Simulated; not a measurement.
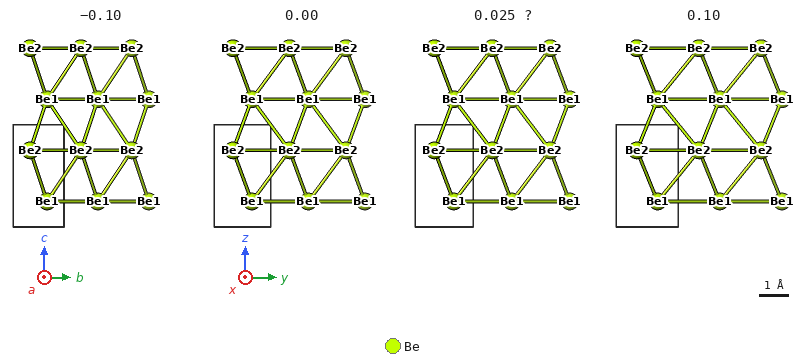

Energy scan for crystalline Be (P6_3/mmc), in which the cell is strained along y alone, with the atoms kept at their fractional coordinates. x, y and z are the Cartesian axes of the input. The picture is a ball-and-stick view of the cell of the calculation, repeated 2 × 3 × 2 with one cell outlined, seen along the a axis.

All numbers below come from an electronic-structure code, DFT r2SCAN, scalar-relativistic, plane waves, PAW. (plane-wave cutoff 500 eV; k-point mesh 24 × 24 × 14; occupations gaussian; smearing width 0.15 eV; no spin polarisation). Energies (free energies at the smearing named) are counted from the cell as listed in its source, which wasn't relaxed.

| strain | energy change (meV/atom) |
| --- | --- |
| −0.100 | 66.2 |
| −0.050 | 7.0 |
| 0.000 | 0.0 |
| 0.025 | ? |
| 0.075 | 57.1 |
| 0.100 | 90.3 |

Question: One row is withheld. What is its energy?

Answer: A straight line between the two neighbours gives 19.0 meV/atom. A cubic through the four nearest rows (−0.050, 0.000, 0.075, 0.100) gives, with Lagrange weights, (−0.1000)(7.0) + (0.7500)(0.0) + (0.6000)(57.1) + (−0.2500)(90.3) = 11.0 meV/atom. The calculation gives 11.0 meV/atom, so the cubic is right to the digits shown and the straight line 8.0 meV/atom too high, as the curve bends upwards here.

The whole profile:

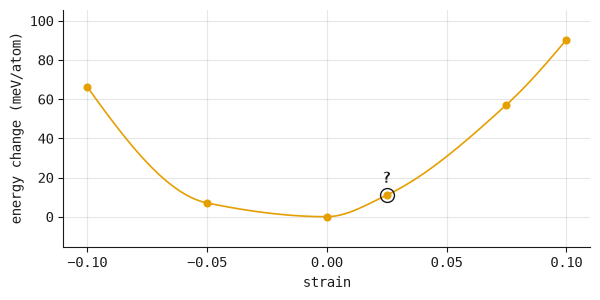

Cost: 6 of the runs behind this (r2SCAN single point; inputs of 2 atoms) took 7.4 to 21 s of wall time each (median 20 s), on one thread (processor not recorded). Launch command: `dft run input.yaml --threads 1 --pin off --max-ram 1228MiB --backend cpu --events-out ev --progress --plain --runs-dir out`. The program was a development build.
